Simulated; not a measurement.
# Hf$_{16}$CS$_{47}$: single-point calculation (part 2 of 2)

The same run, continued: Hf$_{16}$CS$_{47}$ (defect cell, 64 atoms in the cell); DFT PBE, scalar-relativistic, plane waves, PAW, spin-polarised; cutoff 420 eV, 1×1×1 k-mesh, Gaussian smearing of 0.05 eV, collinear spins. The structure derives from a Materials Project entry.

Output, continued:
```
--- Per-component energies (eV) ---
  E_band       = -3276.182695
  E_kinetic    = 11848.978692
  E_local      = -145235.840690  (includes V_loc(G=0)·N_el)
  E_nonlocal   = -18534.637233
  E_hartree    = 67241.860546
  E_xc         = -9409.333707
  E_vxc        = -8425.007571  (∫ρ·V_xc dr)
  E_paw        = -139130.910064  (= ΣΔE_a)
  E_vpaw       = 22586.604031  (= ΣTr[D̂ρ^β])
  E_aug_tail   = 0.000058  (compensation charges beyond the density's cutoff)
  E_ewald      = -61041.153748
  E_smearing   = -0.000000  (= −TS)
  E_closure    = -0.000000  (closes the sum)
  Σ components = -294261.036144   (vs F -294261.036144, Δ=0.00e0)
--- Forces (eV/Å), atoms counted from 1 ---
  atom   1  Hf    -0.01481937     0.00273361    -0.02253348
  atom   2  Hf    -0.01509945    -0.00918313    -0.03901730
  atom   3  Hf     0.03282460     0.02452996    -0.02625097
  atom   4  Hf     0.03395472     0.02136559    -0.06584299
  atom   5  Hf    -0.00058142     0.00324379    -0.01656721
  atom   6  Hf    -0.00372288     0.00550637    -0.02254094
  atom   7  Hf     0.02443617    -0.02486758    -0.01663345
  atom   8  Hf     0.00212430    -0.01206056    -0.01010185
  atom   9  Hf    -0.05895055    -0.14406769    -0.39408380
  atom  10  Hf    -0.01375572     0.01165126     0.00006452
  atom  11  Hf    -0.09775037     0.14142950    -0.42826187
  atom  12  Hf    -0.01258754     0.00960861     0.00202080
  atom  13  Hf    -0.00290231    -0.00306107    -0.08141605
  atom  14  Hf    -0.02208414    -0.00460672     0.00079205
  atom  15  Hf    -0.00587960     0.01014503    -0.08268837
  atom  16  Hf    -0.01524824    -0.01695008     0.00017883
  atom  17  C     -0.04881046    -0.02609152     0.53604671
  atom  18  S      0.00595542    -0.00029870    -0.00331926
  atom  19  S      0.03165204     0.01342273     0.03160239
  atom  20  S     -0.00756572    -0.00015893    -0.00908071
  atom  21  S      0.01666240    -0.00446765     0.01777330
  atom  22  S      0.00663318     0.00489106    -0.00450926
  atom  23  S      0.03644517    -0.02542682     0.03016763
  atom  24  S     -0.03036599     0.00285440    -0.01367738
  atom  25  S      0.00372095     0.00398385     0.00247930
  atom  26  S      0.01131121    -0.00016437     0.01371779
  atom  27  S      0.00339607    -0.01373745    -0.00525976
  atom  28  S      0.01352732    -0.01935263     0.01025684
  atom  29  S     -0.00403511     0.00904261    -0.00007652
  atom  30  S      0.00925460     0.00771174     0.00261312
  atom  31  S     -0.00109468    -0.00153567     0.00492730
  atom  32  S      0.01222394     0.00111428     0.00803626
  atom  33  S     -0.01082916     0.01202024    -0.02885515
  atom  34  S      0.01121433    -0.00348422     0.01649585
  atom  35  S     -0.01121355    -0.00807677    -0.02504000
  atom  36  S      0.03366003    -0.00111671     0.04420974
  atom  37  S     -0.00171864    -0.00489365     0.00930184
  atom  38  S      0.04070356     0.01737186     0.04603089
  atom  39  S      0.00158287     0.00161332     0.00910913
  atom  40  S      0.00972184     0.00281869     0.01243819
  atom  41  S      0.02321605    -0.01581285    -0.09063922
  atom  42  S      0.00393113    -0.00760113     0.00778803
  atom  43  S      0.02123258     0.02710655     0.02755196
  atom  44  S     -0.00063035    -0.00047116     0.00938739
  atom  45  S      0.00520441     0.00120624     0.01667966
  atom  46  S      0.00783000     0.00953956     0.00348426
  atom  47  S      0.01942785    -0.02988388     0.01911549
  atom  48  S      0.00686789    -0.00037634     0.00465474
  atom  49  S     -0.00043827     0.00328551     0.00212609
  atom  50  S     -0.01172391    -0.00015974     0.02136378
  atom  51  S     -0.00182012    -0.00188373     0.00237577
  atom  52  S     -0.01874238    -0.02928154     0.03618131
  atom  53  S     -0.00567239    -0.00793137    -0.00104485
  atom  54  S     -0.01446216    -0.00064143     0.00062239
  atom  55  S     -0.00291850     0.00550436    -0.00342947
  atom  56  S     -0.01033574     0.01257784     0.00142132
  atom  57  S      0.06346101     0.03564943     0.22173046
  atom  58  S     -0.00018376    -0.01140799     0.00295107
  atom  59  S     -0.02265958     0.10043234     0.07871257
  atom  60  S      0.01858958    -0.00111918     0.04029867
  atom  61  S     -0.02094402     0.00205723     0.01385954
  atom  62  S      0.00175674     0.00843079     0.00529080
  atom  63  S     -0.02871429    -0.08236786     0.07817292
  atom  64  S      0.00574002    -0.00032050    -0.00115841
  max |Σ_I F_I| component: 1.23e-5 eV/Å
--- Band table (eV) ---
  k-point 0 ↑: bands = ["-53.0641", "-53.0631", "-53.0622", "-53.0607", "-53.0466", "-53.0435", "-53.0426", "-53.0409", "-53.0368", "-53.0347", ... 212 levels left out ..., "-1.1788", "0.9094", "2.9322", "3.2420", "3.2809", "3.3187", "3.4574", "3.4929", "3.5424", "3.5551", "3.5711", "3.6118", "3.6569", "3.6590", "3.6799", "3.8569", "3.9554", "4.0065", "4.0416", "4.1230", "4.1655", "4.1950", "4.2652", "4.2962", "4.3333", "4.3669", "4.4009", "4.4534", "4.5327",
      "4.5707", "4.6084", "4.6387", "4.6541", "4.6657", "4.6949", "4.7495", "4.7698", "4.7797", "4.8130", "4.8470", "4.8563", "4.8701", "4.9061", "4.9167", "4.9302", "4.9537", "4.9975", "5.0531", "5.1915", "5.2341", "5.2804", "5.3416", "5.3832", "5.3991", "5.4546", "5.5604", "5.6406", "5.7537", "5.7652", "5.7891", "5.8110", "5.9100", "5.9328", "5.9650", "6.0131", "6.0219", "6.0417", "6.0471", "6.0579",
      "6.0868", "6.1266", "6.2213", "6.2375", "6.2426", "6.2496", "6.2662", "6.2902", "6.5031", "6.6931", "6.7003", "6.7262", "6.7546", "6.7733", "6.7745", "6.8118", "6.8563", "6.8701", "6.9838", "7.0052", "7.0466", "7.0739", "7.0842", "7.0948", "7.1151", "7.2367", "7.3223", "7.3290", "7.3484", "7.3745", "7.4830", "7.4901", "7.5248", "7.5424", "7.5587", "7.6257", "7.6531", "7.6701", "7.6900", "7.7146",
      "7.7490", "7.8311", "7.8492", "7.8717", "7.9153", "7.9522", "7.9880", "8.0028", "8.0320", "8.0810", "8.0883", "8.1030", "8.1120", "8.1747", "8.2779", "8.4025", "8.4465", "8.5840", "8.6145", "9.1670", "9.6162", "9.9716", "10.1982", "10.3134", "10.3471", "10.5112", "10.5369", "10.6897", "10.7196", "11.4587", "11.4883", "11.5210", "11.5894", "11.5987", "11.6278", "11.6345", "11.6646", "11.6859", "11.7029", "11.7314",
      "11.7320", "11.7945", "11.8133", "11.8260", "11.8284", "12.0027", "12.1484", "12.1846", "12.2231", "12.2364", "12.2672", "12.2864", "12.3448", "12.3984", "12.4070", "12.4398", "12.4687", "12.5450", "12.5667", "12.5880", "12.6292", "12.6571", "12.7242", "12.7475", "12.7689", "12.7820", "12.7900", "12.8066", "12.8383", "12.8762", "12.9263", "12.9461", "12.9838", "13.0332", "13.0722", "13.0788", "13.1244", "13.1619", "13.2098", "13.2550",
      "13.2794", "13.2865", "13.3404", "13.3911", "13.4441", "13.4848", "13.5131", "13.5717", "13.6153", "13.6401", "13.6845"]
  k-point 0 ↓: bands = ["-53.0645", "-53.0622", "-53.0620", "-53.0619", "-53.0462", "-53.0431", "-53.0425", "-53.0411", "-53.0370", "-53.0351", ... 212 levels left out ..., "-1.1787", "0.9124", "2.9322", "3.2421", "3.2810", "3.3186", "3.4572", "3.4930", "3.5432", "3.5542", "3.5831", "3.6120", "3.6295", "3.6665", "3.6882", "3.8569", "3.9554", "4.0122", "4.0411", "4.1159", "4.1607", "4.1950", "4.2634", "4.2996", "4.3297", "4.3668", "4.4054", "4.4546", "4.5251",
      "4.5652", "4.6344", "4.6393", "4.6497", "4.6649", "4.6899", "4.7545", "4.7719", "4.7847", "4.8111", "4.8436", "4.8602", "4.8856", "4.9068", "4.9199", "4.9259", "4.9541", "5.0034", "5.0217", "5.1907", "5.2361", "5.2815", "5.3420", "5.3826", "5.3998", "5.4552", "5.5615", "5.6434", "5.7548", "5.7635", "5.7891", "5.8115", "5.9082", "5.9321", "5.9603", "6.0164", "6.0255", "6.0376", "6.0404", "6.0593",
      "6.0884", "6.1270", "6.2202", "6.2385", "6.2455", "6.2481", "6.2661", "6.2893", "6.5036", "6.6934", "6.7002", "6.7261", "6.7548", "6.7732", "6.7745", "6.8115", "6.8565", "6.8706", "6.9805", "7.0031", "7.0515", "7.0754", "7.0815", "7.0927", "7.1170", "7.2346", "7.3221", "7.3296", "7.3485", "7.3741", "7.4847", "7.4901", "7.5252", "7.5412", "7.5552", "7.6256", "7.6526", "7.6696", "7.6914", "7.7155",
      "7.7499", "7.8315", "7.8510", "7.8719", "7.9190", "7.9483", "7.9901", "8.0040", "8.0361", "8.0789", "8.0891", "8.1015", "8.1138", "8.1745", "8.2785", "8.4026", "8.4467", "8.5843", "8.6146", "9.1664", "9.6250", "9.9684", "10.1959", "10.3127", "10.3471", "10.5109", "10.5367", "10.6852", "10.7190", "11.4569", "11.4913", "11.5208", "11.5882", "11.5916", "11.6287", "11.6321", "11.6642", "11.6863", "11.7090", "11.7298",
      "11.7355", "11.7948", "11.8124", "11.8275", "11.8284", "12.0009", "12.1527", "12.1702", "12.2267", "12.2373", "12.2762", "12.2867", "12.3446", "12.3923", "12.4106", "12.4503", "12.4609", "12.5417", "12.5659", "12.5884", "12.6251", "12.6558", "12.7347", "12.7420", "12.7683", "12.7819", "12.7900", "12.8074", "12.8380", "12.8749", "12.9318", "12.9448", "12.9770", "13.0326", "13.0654", "13.0818", "13.1224", "13.1641", "13.2078", "13.2556",
      "13.2803", "13.2853", "13.3361", "13.3952", "13.4467", "13.4907", "13.5080", "13.5680", "13.6147", "13.6418", "13.6859"]
--- Löwdin populations: 64 sites ---
  site symbol       q [e]    m [muB]
     0     Hf     25.3320    -0.0011
     1     Hf     25.3294     0.0029
     2     Hf     25.3263    -0.0042
     3     Hf     25.3275     0.0013
     4     Hf     25.3256     0.0002
     5     Hf     25.3272    -0.0022
     6     Hf     25.3260     0.0034
     7     Hf     25.3280    -0.0017
     8     Hf     25.2659     0.0966
     9     Hf     25.3268    -0.0004
    10     Hf     25.2691    -0.0984
    11     Hf     25.3256     0.0005
    12     Hf     25.3204     0.0020
    13     Hf     25.3254    -0.0007
    14     Hf     25.3208    -0.0035
    15     Hf     25.3265    -0.0002
    16      C      4.5218     0.0004
    17      S      6.0577     0.0001
    18      S      6.0542     0.0122
    19      S      6.0628    -0.0008
    20      S      6.0593     0.0004
    21      S      6.0569    -0.0001
    22      S      6.0548    -0.0116
    23      S      6.0527    -0.0005
    24      S      6.0552    -0.0001
    25      S      6.0603     0.0005
    26      S      6.0575     0.0000
    27      S      6.0638     0.0003
    28      S      6.0576    -0.0013
    29      S      6.0579     0.0001
    30      S      6.0560     0.0016
    31      S      6.0564    -0.0001
    32      S      6.3394    -0.0011
    33      S      6.3286    -0.0009
    34      S      6.3384     0.0006
    35      S      6.3112     0.0004
    36      S      6.3316    -0.0002
    37      S      6.3115     0.0003
    38      S      6.3317     0.0005
    39      S      6.3283     0.0004
    40      S      6.3191    -0.0018
    41      S      6.3286     0.0005
    42      S      6.3261    -0.0100
    43      S      6.3275     0.0001
    44      S      6.3244    -0.0005
    45      S      6.3290    -0.0005
    46      S      6.3267     0.0106
    47      S      6.3287     0.0000
    48      S      6.0672    -0.0006
    49      S      6.0672    -0.0001
    50      S      6.0661     0.0005
    51      S      6.0650     0.0024
    52      S      6.0649     0.0015
    53      S      6.0683    -0.0007
    54      S      6.0660    -0.0013
    55      S      6.0686    -0.0010
    56      S      5.7894     0.0048
    57      S      6.0686     0.0005
    58      S      6.0702    -0.0055
    59      S      6.0415    -0.0002
    60      S      6.0678     0.0001
    61      S      6.0688    -0.0005
    62      S      6.0704     0.0068
    63      S      6.0730    -0.0001
  spilling = 0.004984 (of n_electrons = 702.000000)
--- Bader charges: 64 sites ---
  site symbol  charge [e]  shift [e]    m [muB]
     0     Hf      2.0821     0.0009    -0.0007
     1     Hf      2.0834     0.0009     0.0018
     2     Hf      2.0828     0.0009    -0.0033
     3     Hf      2.0839     0.0009     0.0011
     4     Hf      2.0841     0.0009     0.0002
     5     Hf      2.0831     0.0009    -0.0016
     6     Hf      2.0832     0.0009     0.0028
     7     Hf      2.0832     0.0009    -0.0010
     8     Hf      2.0868     0.0004     0.0797
     9     Hf      2.0835     0.0009    -0.0003
    10     Hf      2.0841     0.0004    -0.0799
    11     Hf      2.0834     0.0009     0.0005
    12     Hf      2.0832     0.0009     0.0019
    13     Hf      2.0834     0.0009    -0.0006
    14     Hf      2.0831     0.0009    -0.0027
    15     Hf      2.0835     0.0009    -0.0001
    16      C     -0.8657     0.0010     0.0006
    17      S     -0.4930     0.0003     0.0002
    18      S     -0.4902     0.0003     0.0159
    19      S     -0.5054     0.0003    -0.0007
    20      S     -0.4918     0.0003     0.0001
    21      S     -0.4933     0.0003    -0.0001
    22      S     -0.4910     0.0003    -0.0155
    23      S     -0.4887     0.0002    -0.0003
    24      S     -0.4918     0.0002     0.0002
    25      S     -0.4933     0.0002    -0.0006
    26      S     -0.4932     0.0002    -0.0009
    27      S     -0.4942     0.0002     0.0012
    28      S     -0.4927     0.0003    -0.0008
    29      S     -0.4925     0.0003    -0.0001
    30      S     -0.4911     0.0002     0.0013
    31      S     -0.4916     0.0003    -0.0004
    32      S     -1.1077     0.0004     0.0071
    33      S     -1.0968     0.0004    -0.0010
    34      S     -1.1083     0.0004    -0.0080
    35      S     -1.0933     0.0004     0.0000
    36      S     -1.0979     0.0004    -0.0006
    37      S     -1.0930     0.0004     0.0014
    38      S     -1.0976     0.0004     0.0008
    39      S     -1.0968     0.0004     0.0004
    40      S     -1.0858     0.0004    -0.0025
    41      S     -1.0981     0.0004     0.0000
    42      S     -1.0985     0.0004    -0.0097
    43      S     -1.0954     0.0004     0.0000
    44      S     -1.0947     0.0004    -0.0006
    45      S     -1.0980     0.0004    -0.0002
    46      S     -1.1002     0.0004     0.0098
    47      S     -1.0974     0.0004     0.0000
    48      S     -0.4940     0.0003    -0.0002
    49      S     -0.4954     0.0003    -0.0032
    50      S     -0.4939     0.0003     0.0000
    51      S     -0.4955     0.0003     0.0052
    52      S     -0.4915     0.0003     0.0010
    53      S     -0.4949     0.0003    -0.0004
    54      S     -0.4925     0.0003    -0.0009
    55      S     -0.4947     0.0003    -0.0013
    56      S     -0.1215     0.0015     0.0044
    57      S     -0.4940     0.0003     0.0004
    58      S     -0.4953     0.0003    -0.0114
    59      S     -0.4701     0.0002    -0.0004
    60      S     -0.4937     0.0003    -0.0001
    61      S     -0.4935     0.0003    -0.0004
    62      S     -0.4950     0.0002     0.0126
    63      S     -0.5021     0.0003    -0.0002
  estimated error of the sums over rays = 6.9e-4 e
```

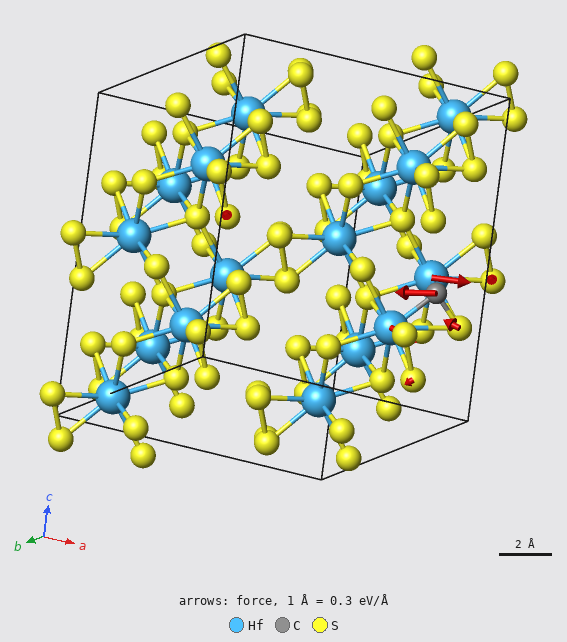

Fig. 1: Forces on the atoms as red arrows (ball-and-stick view of the cell of the calculation, seen at an oblique angle; bonded neighbours outside the cell are drawn too); the smallest are left out. The largest act on C17 (0.54 eV/Å); Hf11 (0.46 eV/Å); Hf9 (0.42 eV/Å); S57 (0.23 eV/Å). Atoms are counted from 1 in the order of the input and aren't labelled in the picture. 

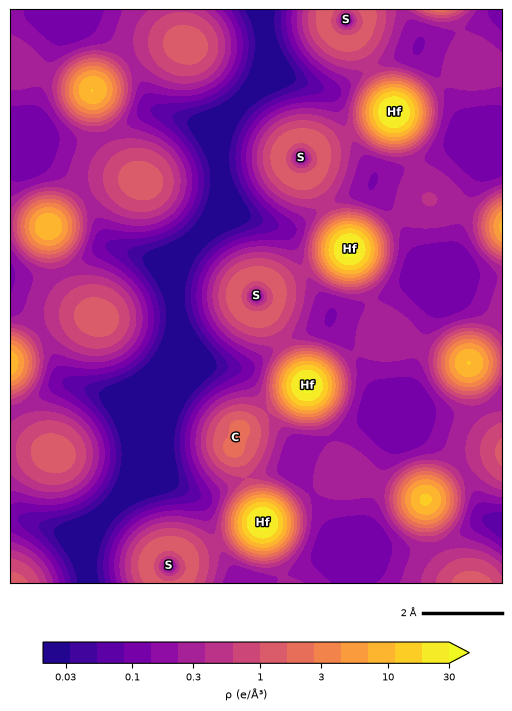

Fig. 2: Valence charge density (pseudo) on the (101̄) plane of the calculation cell. Hf–C (2.24 Å): ρ at the midpoint is about 0.62 e/Å³. Hf–S (2.59 Å): ρ at the midpoint is about 0.41 e/Å³. Away from the nuclei the density in this plane falls to 0.006 e/Å³ at its lowest. The fields are those of the smooth PAW valence density.

Key numbers:

- outcome: converged
- electrons treated: 702
- free energy: −294261.0361 eV
- Fermi energy: 9.393 eV
- gap on the k-point mesh: 0.45 eV
- net moment of the cell: 0.00 μB
- integrated absolute moment: 1.34 μB
- largest force (length of the vector): 0.539 eV/Å
- wall time: 75 s (CPU time 9.7 min)
- peak memory: 3.3 GiB

Remarks:

Warnings of the run: starting moments were lost or changed; no lower state was ruled out. The mesh needn't hold the band edges, so the true gap of this method can differ. Spin–orbit coupling is left out, which matters for Hf. The k-point mesh may be coarse for a cell of this size, so the results may not be converged.

Hardware: 8 threads of Intel Xeon 6975P-C (Granite Rapids). The host was shared with other jobs. The program was a development build.
